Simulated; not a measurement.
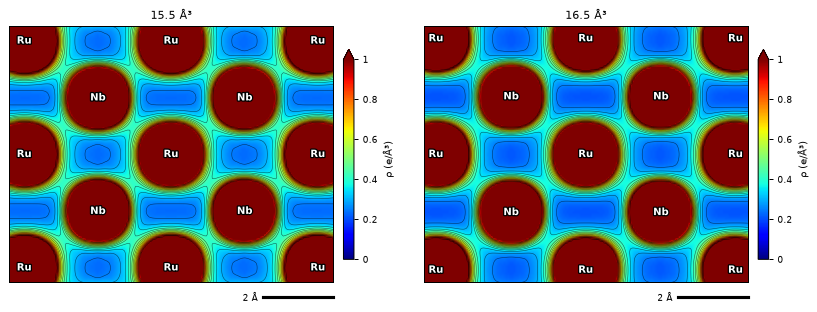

NbRu. The valence electron density of cells scaled evenly to different volumes (given per atom above each panel), on the (110) plane of each (indices in the axes of the cell below), at one length scale and on one colour scale.

A structure from a database of computed crystals, not necessarily the ambient phase.

Method: Kohn-Sham DFT of a periodic cell, r2SCAN, built-in PAW.

In a PAW calculation such maps are meaningful between the atoms, not at the nuclei.

The largest cell:

```
Ru Nb
1.0
     2.34436   -1.64797    0.00000
     2.34436    1.64797    0.00000
    -0.01458    0.00000    4.26515
Ru Nb
1 1
Direct
  0.50000 0.50000 0.50000
  0.00000 0.00000 0.00000
```

| volume (Å³/atom) | Nb–Ru contact in the plane (Å) | ρ at its midpoint (e/Å³) | pressure (GPa) | 
| --- | --- | --- | --- |
| 15.51 | 2.641 | 0.412 | 3.6 | 
| 15.83 | 2.659 | ? | ? | 
| 16.48 | 2.695 | 0.378 | −10.1 | 

### Estimate the missing row, and compare with the calculation.

Over the known rows ln ρ falls by 1.59 per Å of Nb–Ru distance (the line through the two), which gives 0.400 e/Å³ at 2.659 Å; the calculation gives 0.400 e/Å³. For the pressure, a straight line in volume between the neighbouring rows gives −0.9 GPa; the calculation gives −1.4, lower because pressure rises ever faster on compression.

Run times: 3 timed runs behind this (r2SCAN single point; inputs of 2 atoms) took 5.7 to 6.5 s of wall time each, on 2 threads of AMD EPYC 7R13 (Zen 3). Launch command: `dft run input.yaml --threads 2 --pin off --max-ram 5632MiB --backend cpu --events-out ev --progress --plain --runs-dir out`. The hosts were shared, so the times are rough. The program was a development build.
